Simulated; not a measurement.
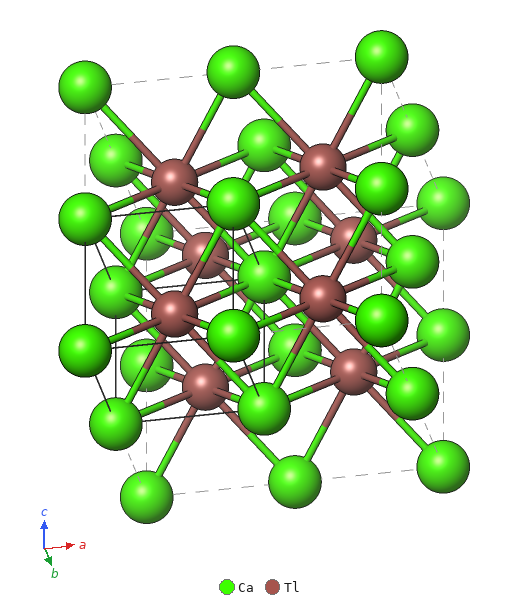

The image is a ball-and-stick drawing of a crystal, viewed from a general direction. The picture spans 2×2×2 cells, one conventional unit cell being drawn with solid lines.

- Its composition is CaTl.
- The atoms follow space group Pm-3m (No. 221); the Bravais lattice is primitive cubic.
- Type of structure: caesium chloride (CsCl, B2) type.
- The cell holds 2 atoms (1 Ca, 1 Tl), Z = 1.
- Each Ca has eight Tl in a cubic arrangement. About every Tl there are eight Ca in a cubic arrangement.
- The bonds build a three-dimensional framework.

The structure was taken from a structure as deposited in the Crystallography Open Database. Atoms and cell were optimised with DFT PBE+D3(BJ), scalar-relativistic, plane waves, PAW.

Run time: the PBE+D3(BJ) cell relaxation behind this (2 atoms in its input) took 49 s on one thread of Intel Xeon at 2.5 GHz (Skylake/Cascade Lake), with a peak memory of 0.41 GiB. The host was shared, and the program was a development build.
